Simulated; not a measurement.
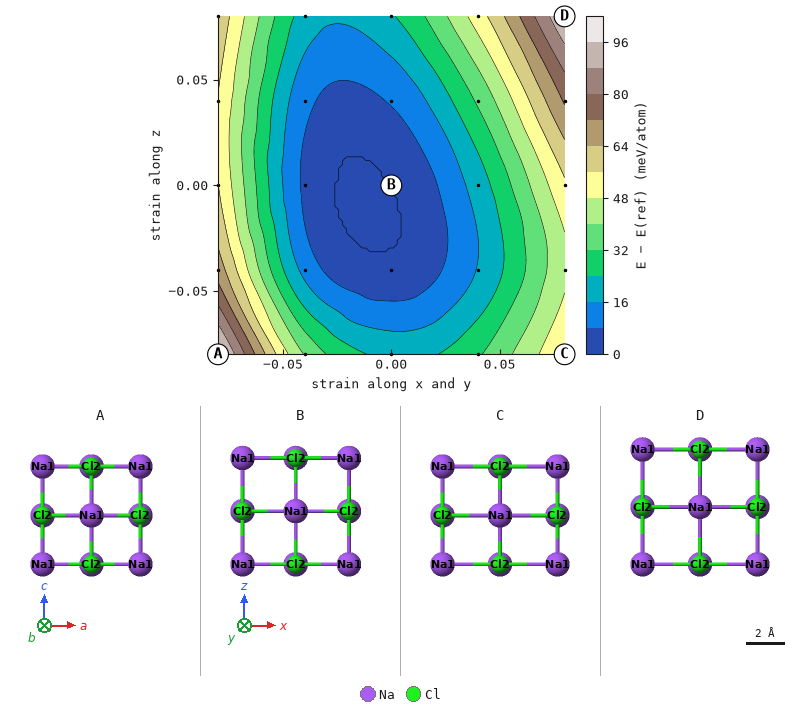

Crystalline NaCl (Fm-3m): the cell is strained equally along x and y and separately along z, with the atoms kept at their fractional coordinates. x, y and z are the Cartesian axes of the input. The map is interpolated between the computed points (dots). The lettered frames are marked on it. The picture is a ball-and-stick view of the conventional cell (4 times the calculation's cell), seen along the b axis. Lengths and directions refer to the drawn axes.

Level of theory: DFT PBEsol, scalar-relativistic, plane waves, PAW. Set-up: plane-wave cutoff 420 eV; k-point mesh 8 × 8 × 8; occupations gaussian; smearing width 0.05 eV; no spin polarisation. Energies (free energies at the smearing named) are counted from the cell as listed in its source, which wasn't relaxed.

Where is the lowest point of the map, and what else does it tell?

Answer. In pairs of (strain along x and y; strain along z): the lowest computed point lies at (0.000, 0.000) (0.0 meV/atom), the highest at (−0.080, −0.080) (100.4 meV/atom). The valley is tilted: raising the in-plane strain is made harder by raising the strain along z. Over the ranges scanned the energy rises more along the first axis, the in-plane strain. The pressure runs from −3.7 GPa at (0.080, 0.080) to 9.4 GPa at (−0.080, −0.080). The frames lie at A (−0.080, −0.080): 100.4 meV/atom, B (0.000, 0.000): 0.0 meV/atom, C (0.080, −0.080): 55.6 meV/atom, D (0.080, 0.080): 95.9 meV/atom.

The computed points:

Rows: strain along x and y; columns: strain along z; values in meV/atom.

```
        −0.080  −0.040  0.000  0.040  0.080
−0.080   100.4    68.6   56.2   55.6   61.7
−0.040    39.6    13.6    6.5   10.5   20.8
 0.000    22.0     1.9    0.0    8.8   23.2
 0.040    31.0    16.5   19.8   33.2   52.0
 0.080    55.6    46.4   54.7   72.9   95.9
```

Timing: 25 of the runs behind this (PBEsol single point; inputs of 2 atoms) took 0.82 to 1.8 s of wall time each (median 1.5 s), on one thread of Arm Neoverse V2. Launch command: `dft run input.yaml --threads 1 --pin off --max-ram 2560MiB --backend cpu --events-out ev --progress --plain --runs-dir out`. The hosts were shared, and the program was a development build.
